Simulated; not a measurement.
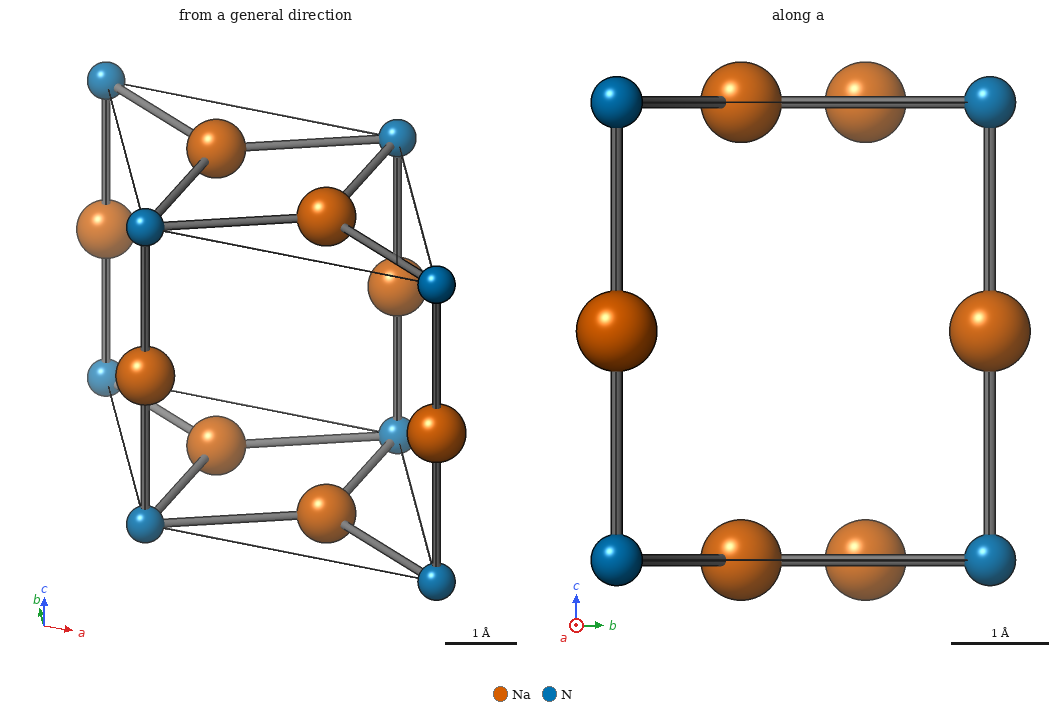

The figure gives a ball-and-stick picture of the atoms, viewed from a general direction and along the a axis. The frame is the conventional unit cell; atoms at its boundary are shown with their periodic copies.

The cell is given by a = 4.477 Å, b = 4.477 Å, c = 4.756 Å, α = 90.00°, β = 90.00°, γ = 120.00°.

Bonds shown: N–Na up to 3.08 Å (cut-off distances).

### Find the formula by counting the atoms in the cell.

Na$_{3}$N. The cell holds 3 Na, 1 N, counting shared atoms by their share.

### Which of the 230 space groups is it?

P6/mmm (No. 191), with Na on 2c, Na on 1b and N on 1a.

### What kind of network do the bonds form?

The bonds build a three-dimensional framework.

Origin of the cell: a structure listed in the Materials Project. Earlier steps of the study may have refined or changed the cell and positions. It was the input of a calculation with the program.

The PBE single point behind this (4 atoms in its input) took 8 s on one thread (processor not recorded). The program was a development build.
